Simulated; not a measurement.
## What a change does: single-point calculation on Ti

System: Ti (I4/mmm, 2 atoms in the cell).
Method of run 1: DFT PBE, scalar-relativistic, plane waves, PAW, no spin polarisation.

The structure derives from an entry of the Crystallography Open Database. Text and figures count atoms from 1; the logs count them from 0 in places.

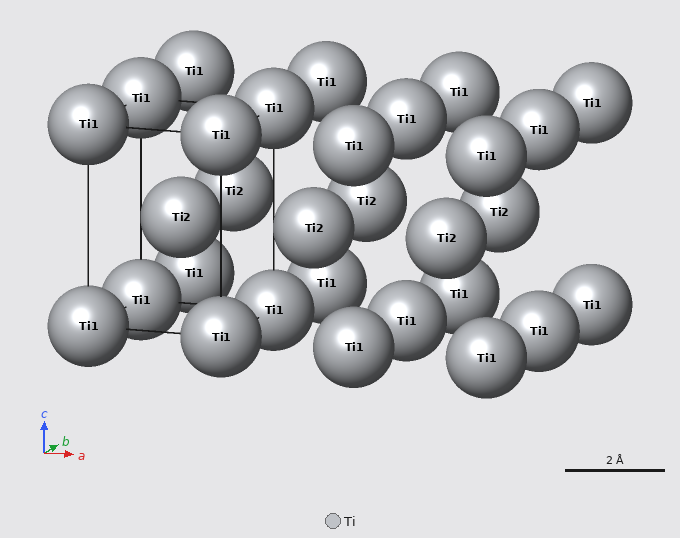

The structure as given in the input (spheres-only view of the cell of the calculation, repeated 3 × 2 × 1, seen slightly off an axis; atoms are numbered from 1 in the order of the input).

Input, run 1:
```yaml
crystal:
  lattice:
    - [2.056017523, 2.056017523, 0.0]
    - [-2.056017523, 2.056017523, 0.0]
    - [0.0, 0.0, 4.1942757469]
  atoms:
    - { symbol: Ti, position: [0.0, 0.0, 0.0] }
    - { symbol: Ti, position: [0.5, 0.5, 0.5] }
basis:
  ecutwfc: 420
kpoints:
  mp_grid: { grid: [18, 18, 12] }
hamiltonian:
  xc: pbe
scf:
  occupations: { method: gaussian, width: 0.1 }
output:
  forces: true
  stress: true
  eigenvalues: true
  write_density: true
  write_potential: true
  elf: true
  volumetric_format: npy
```

Launched with:
```bash
dft run input.yaml --threads 1 --pin off --max-ram 2560MiB --backend cpu --events-out ev --progress --plain --runs-dir out
```

Hardware: 1 thread of AMD EPYC (Zen 3), 32 GiB of memory available, shared host.

Output, shortened to warnings, some set-up lines, iterations and results (run 1):
```
Basis set: ecut = 420 eV, 675 PW (Γ), exchange–correlation on 40×40×60 points (8 copies of the dense FFT grid, shifted against one another)
Symmetry: 32 space group operations
k-points: 385 of 3888
Initial density: superposition of atomic densities (neutral atoms: chi_scale 0, normalization atom), corrected by the library's trained network
[...]
SCF iter   1: F=—  HF=-4999.220028 eV  |F-HF|=—  |Δ(HF+E_count)|=         —  Δρ=2.22e-3  dr2=8.80e-4  ethr=1.77e-3  ⟨swp⟩=3.8  Hψ=24895  notcnv=0
SCF iter   2: F=—  HF=-4999.219992 eV  |F-HF|=—  |Δ(HF+E_count)|=   3.64e-5  Δρ=1.27e-3  dr2=3.03e-4  ethr=3.67e-6  ⟨swp⟩=1.4  Hψ=9696  notcnv=0
SCF iter   3: F=—  HF=-4999.220184 eV  |F-HF|=—  |Δ(HF+E_count)|=   1.93e-4  Δρ=7.09e-5  dr2=1.58e-6  ethr=1.26e-6  ⟨swp⟩=2.0  Hψ=7910  notcnv=0
SCF iter   4: F=—  HF=-4999.220153 eV  |F-HF|=—  |Δ(HF+E_count)|=   3.11e-5  Δρ=2.98e-5  dr2=2.64e-7  ethr=6.59e-9  ⟨swp⟩=2.1  Hψ=9954  notcnv=0
SCF iter   5: F=-4999.220153 eV  HF=-4999.220153 eV  |F-HF|=1.35e-9  |Δ(HF+E_count)|=   5.57e-8  Δρ=3.57e-6  dr2=3.20e-9  ethr=1.10e-9  ⟨swp⟩=3.0  Hψ=11183  notcnv=0
SCF iter   6: F=-4999.220153 eV  HF=-4999.220153 eV  |F-HF|=1.82e-12  |Δ(HF+E_count)|=  8.55e-11  Δρ=3.08e-7  dr2=1.35e-11  ethr=1.34e-11  ⟨swp⟩=4.1  Hψ=27455  notcnv=0
SCF 1 converged in 6 iterations: F = -4999.220153 eV  dr2 = 1.35e-11
SCF converged after 6 iterations
Free energy (F): -4999.220153 eV
Harris-Foulkes:  -4999.220153 eV  (|F-HF|=1.82e-12)
Internal energy: -4999.201756 eV  (E = F + TS)
E sigma→0 (E₀):  -4999.210954 eV
Entropy (-TS):   -0.018398 eV (-9.199 meV/atom)
Fermi energy:    12.941233 eV
--- Per-component energies (eV) ---
  E_band       = -322.565158
  E_kinetic    = 543.901251
  E_local      = -1648.149409  (includes V_loc(G=0)·N_el)
  E_nonlocal   = 16.189227
  E_hartree    = 675.215382
  E_xc         = -194.535979
  E_vxc        = -243.336008  (∫ρ·V_xc dr)
  E_paw        = -2095.070510  (= ΣΔE_a)
  E_vpaw       = -341.601101  (= ΣTr[D̂ρ^β])
  E_aug_tail   = 0.000226  (compensation charges beyond the density's cutoff)
  E_ewald      = -2296.751945
  E_smearing   = -0.018398  (= −TS)
  E_closure    = 0.000000  (closes the sum)
  Σ components = -4999.220153   (vs F -4999.220153, Δ=0.00e0)
--- Forces (eV/Å), atoms counted from 1 ---
  atom   1  Ti     0.00000000    -0.00000000     0.00000000
  atom   2  Ti     0.00000000    -0.00000000     0.00000000
  max |Σ_I F_I| component: 5.70e-29 eV/Å
--- Stress (GPa, compression-positive) ---
       -1.786193       0.000000       0.000000
       -0.000000      -1.786193      -0.000000
        0.000000      -0.000000      -2.577922
  P = ⅓ Tr σ = -2.0501 GPa (-20.501 kbar)
```

Run 2 used a changed input.

The two runs side by side:

```tsv
quantity	run 1	run 2
outcome	converged	converged
free energy per atom (eV)	−2499.6101	−2499.6007
energy per atom, smearing taken to zero (eV)	−2499.6055	−2499.5962
gap on the mesh (eV)	0.00	0.00
pressure (GPa)	−2.05	4.71
volume per atom (Å³)	17.73	16.69
largest force (eV/Å)	0.000	0.000
SCF iterations	6	6
irreducible k-points	385	385
plane waves at Γ	675	657
wall time (shared host)	11 s	9.8 s
```

Which change of the input explains these differences?

The change (lines with − go, lines with + come):
```diff
-    - [0.0, 0.0, 4.1942757469]
+    - [0.0, 0.0, 3.9475536441]
```

With the same functional and potentials, run 2 lies 9.4 meV per atom higher. The pressure goes from −2.05 to 4.71 GPa. The volume per atom goes from 17.73 to 16.69 Å³. The number of SCF iterations is the same. The plane waves at Γ go from 675 to 657.

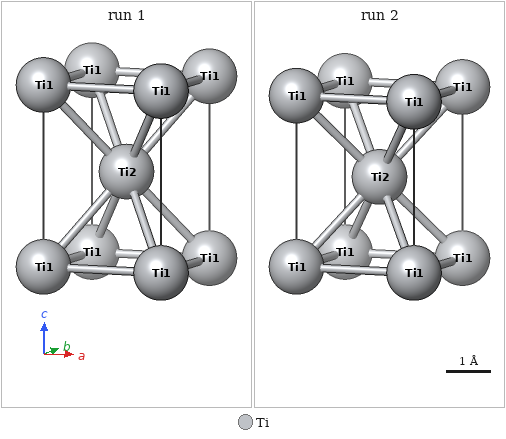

The two input geometries at one scale (ball-and-stick view of the cell of the calculation, seen slightly off an axis). The atoms keep their places relative to the cell (all moves are under 0.005 Å). The volume changes by −5.9 %, with a = b stay at 2.908 Å, c 4.194 → 3.948 Å (−5.9 %). Among the contacts that change: Ti1–Ti2 2.937 → 2.850 Å.

Output, shortened to warnings, some set-up lines, iterations and results (run 2):
```
Basis set: ecut = 420 eV, 657 PW (Γ), exchange–correlation on 40×40×54 points (8 copies of the dense FFT grid, shifted against one another)
Symmetry: 32 space group operations
k-points: 385 of 3888
Initial density: superposition of atomic densities (neutral atoms: chi_scale 0, normalization atom), corrected by the library's trained network
[...]
SCF iter   1: F=—  HF=-4999.201116 eV  |F-HF|=—  |Δ(HF+E_count)|=         —  Δρ=2.53e-3  dr2=5.84e-4  ethr=1.77e-3  ⟨swp⟩=3.8  Hψ=24733  notcnv=0
SCF iter   2: F=—  HF=-4999.201132 eV  |F-HF|=—  |Δ(HF+E_count)|=   1.59e-5  Δρ=1.47e-3  dr2=2.17e-4  ethr=2.43e-6  ⟨swp⟩=1.4  Hψ=9863  notcnv=0
SCF iter   3: F=—  HF=-4999.201376 eV  |F-HF|=—  |Δ(HF+E_count)|=   2.45e-4  Δρ=6.70e-5  dr2=7.28e-7  ethr=9.04e-7  ⟨swp⟩=2.0  Hψ=7708  notcnv=0
SCF iter   4: F=—  HF=-4999.201398 eV  |F-HF|=—  |Δ(HF+E_count)|=   2.18e-5  Δρ=1.25e-5  dr2=4.47e-8  ethr=3.03e-9  ⟨swp⟩=2.2  Hψ=8960  notcnv=0
SCF iter   5: F=-4999.201398 eV  HF=-4999.201398 eV  |F-HF|=1.22e-9  |Δ(HF+E_count)|=   1.28e-8  Δρ=3.21e-6  dr2=1.70e-9  ethr=1.86e-10  ⟨swp⟩=2.7  Hψ=10080  notcnv=0
SCF iter   6: F=-4999.201398 eV  HF=-4999.201398 eV  |F-HF|=1.64e-11  |Δ(HF+E_count)|=  2.30e-10  Δρ=8.40e-7  dr2=1.04e-10  ethr=7.10e-12  ⟨swp⟩=3.2  Hψ=28152  notcnv=0
SCF 1 converged in 6 iterations: F = -4999.201398 eV  dr2 = 1.04e-10
SCF converged after 6 iterations
Free energy (F): -4999.201398 eV
Harris-Foulkes:  -4999.201398 eV  (|F-HF|=1.64e-11)
Internal energy: -4999.183461 eV  (E = F + TS)
E sigma→0 (E₀):  -4999.192429 eV
Entropy (-TS):   -0.017937 eV (-8.968 meV/atom)
Fermi energy:    13.903049 eV
--- Per-component energies (eV) ---
  E_band       = -297.904881
  E_kinetic    = 547.214614
  E_local      = -1581.816537  (includes V_loc(G=0)·N_el)
  E_nonlocal   = 16.494280
  E_hartree    = 653.727941
  E_xc         = -195.590142
  E_vxc        = -244.769733  (∫ρ·V_xc dr)
  E_paw        = -2095.606675  (= ΣΔE_a)
  E_vpaw       = -342.483182  (= ΣTr[D̂ρ^β])
  E_aug_tail   = 0.000226  (compensation charges beyond the density's cutoff)
  E_ewald      = -2343.607166
  E_smearing   = -0.017937  (= −TS)
  E_closure    = 0.000000  (closes the sum)
  Σ components = -4999.201398   (vs F -4999.201398, Δ=0.00e0)
--- Forces (eV/Å), atoms counted from 1 ---
  atom   1  Ti     0.00000000    -0.00000000     0.00000000
  atom   2  Ti     0.00000000    -0.00000000     0.00000000
  max |Σ_I F_I| component: 4.52e-29 eV/Å
--- Stress (GPa, compression-positive) ---
        4.231369       0.000000       0.000000
       -0.000000       4.231369      -0.000000
        0.000000      -0.000000       5.654057
  P = ⅓ Tr σ = 4.7056 GPa (47.056 kbar)
```
